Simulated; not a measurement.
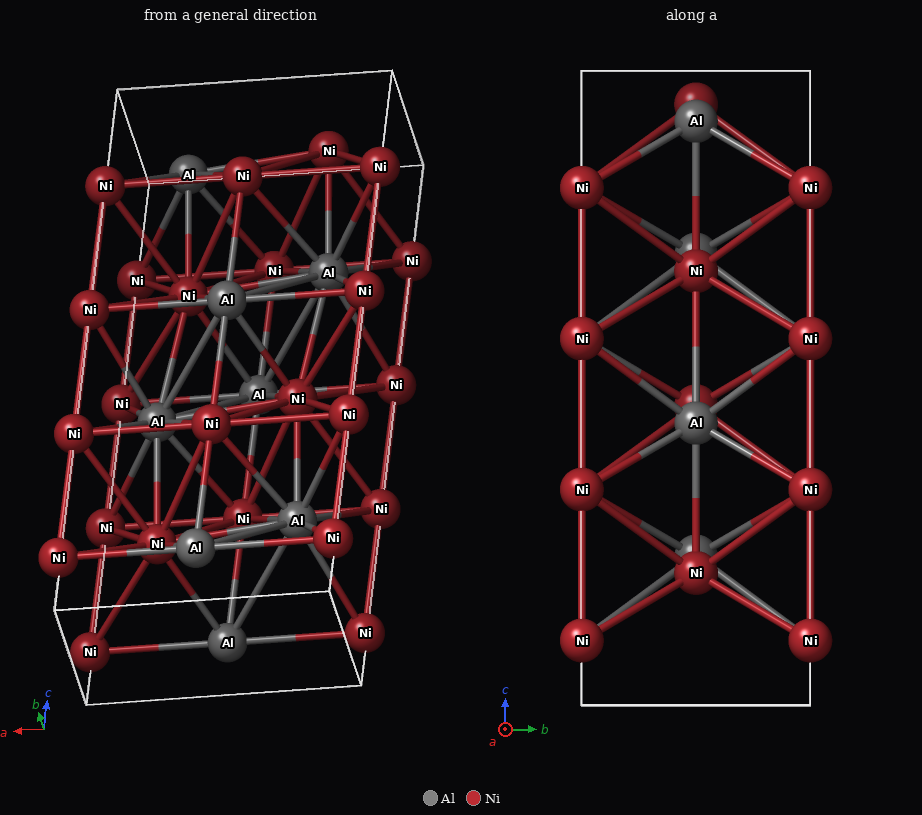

Drawn in the ball-and-stick manner and seen from a general direction and along the a axis. The conventional unit cell is drawn as a box.

Cell: a = 4.947 Å, b = 3.720 Å, c = 10.392 Å, α = 90.00°, β = 96.22°, γ = 90.00°.

Q: What ratio of elements does the structure have?

A: Al3Ni5. The cell holds 6 Al, 10 Ni, counting shared atoms by their share.

Q: Which space group does it belong to?

A: Pm (No. 6).

It goes back to a structure listed in the Materials Project. The cell was then strained or its atoms displaced on purpose. It was the input of a calculation with the program.

At this level of theory the run's own cell isn't at rest (stretched, at -5 GPa and force components up to 1.1 eV/Å), so its distances can differ from those at equilibrium, the more so the softer the solid.

Time and hardware: the PBEsol single point behind this (16 atoms in its input) took 2.3 min of wall time on 2 threads of Intel Xeon Platinum 8259CL (Skylake/Cascade Lake), with a peak memory of 1.8 GiB. The host was shared with other jobs. The program was a development build.
